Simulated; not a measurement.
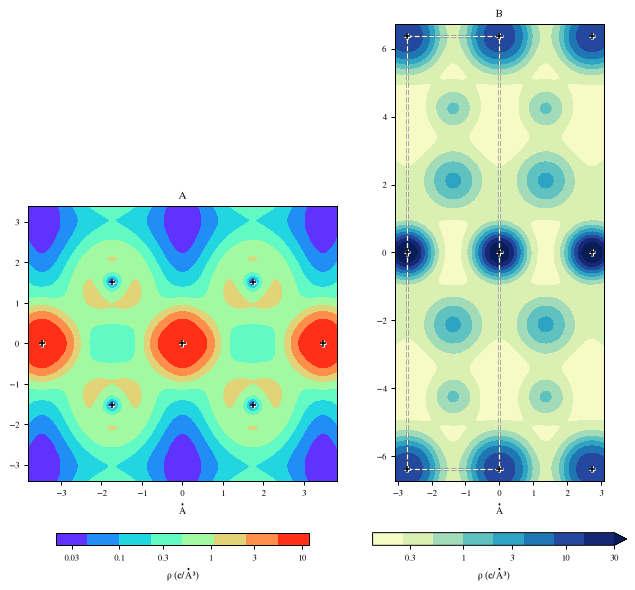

The valence charge density (pseudo) of 2 systems, each on a plane through atoms (crosses mark nuclei in the plane).

Level of theory: Kohn-Sham DFT of a periodic cell, PBEsol, built-in PAW.

System 1: PtS, the (010) plane of the conventional cell. Space group P4₂/mmc; a cell that goes back to a database of computed crystals (as listed there, or changed since), not necessarily the ambient phase.

System 2: CuPt, the (100) plane of the conventional cell. Space group R-3m; a cell that goes back to a database of computed crystals (as listed there, or changed since), not necessarily the ambient phase; computed pressure about −4 GPa in this cell.

Match each panel to its system.

Answer. Panel A is system 1, PtS: the plane holds Pt and S. Pt–S (2.31 Å): the density is about 0.76 e/Å³ at the midpoint. Panel B is system 2, CuPt: the plane holds Pt and Cu. Pt–Pt (2.72 Å): ρ is about 0.42 e/Å³ halfway.

Time and hardware: of two timed runs behind this (PBEsol single point; inputs of 2 to 4 atoms), the shorter needed 6.8 s of wall time and the longer 10 s, on 1 to 2 threads of Intel Xeon at 2.3 GHz or Intel Xeon at 2.5 GHz (Skylake/Cascade Lake). The hosts were shared, so the times are rough. The program was a development build.
